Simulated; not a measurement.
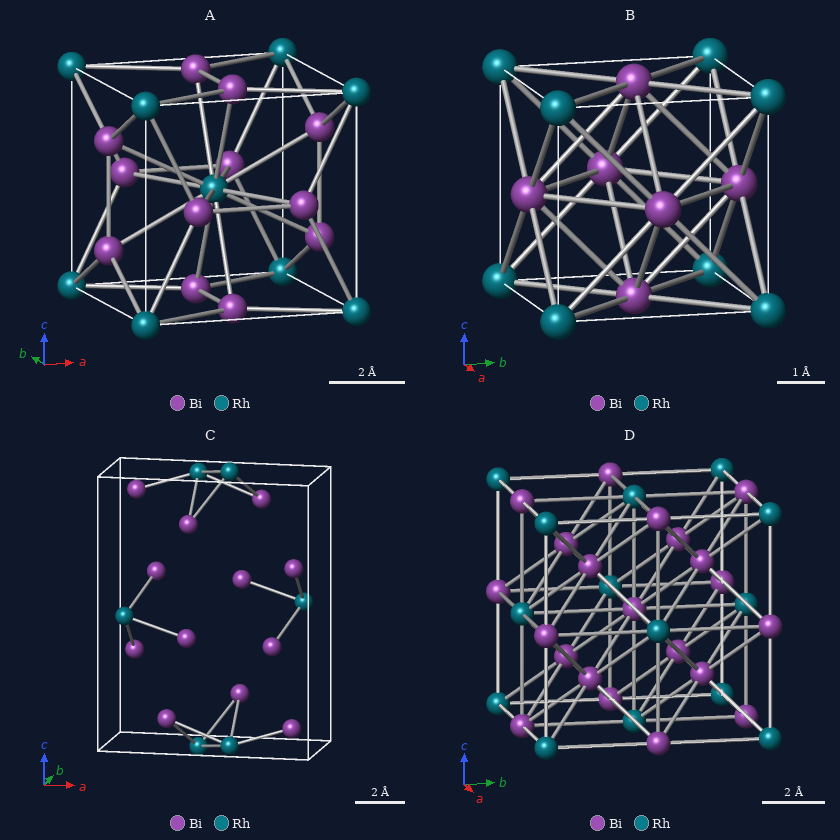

Four structures of Bi₃Rh, each relaxed to rest (conventional cells in solid outline, small ones repeated, each panel with its own scale). Method: DFT PBE, scalar-relativistic, plane waves, PAW, without spin polarisation.

Give the type and space group of each panel.

Answer. A: Cr₃Si (A15) type, Pm-3n; B: Cu₃Au (L1₂) type, Pm-3m; C: 16 atoms a cell on a primitive orthorhombic lattice, Pnma; D: D0₃ (BiF₃ or Fe₃Al type), Fm-3m.

Rank them by energy, lowest first.

Answer. C, then B (+423 meV/atom), D (+459 meV/atom) and A (+476 meV/atom), energies at zero smearing.

Collect the results in a table.

Answer.
| panel | structure | E − E(lowest) (meV/atom) | volume (Å³/atom) | gap (eV) |
| --- | --- | --- | --- | --- |
| C | Pnma | 0 | 28.1 | metal |
| B | Pm-3m | 423 | 26.0 | metal |
| D | Fm-3m | 459 | 25.8 | metal |
| A | Pm-3n | 476 | 26.5 | metal |

Some of these may be structure types tried for this composition rather than known phases, and the most stable form need not be among them. Gaps are taken on the k-mesh or band path of each run.

Timing: 4 timed runs behind this (PBE cell relaxation; inputs of 4 to 16 atoms) took 40 s to 4.9 min of wall time each, on 1 to 4 threads of various Intel Xeon processors. The hosts were shared with other jobs. The program was a development build.
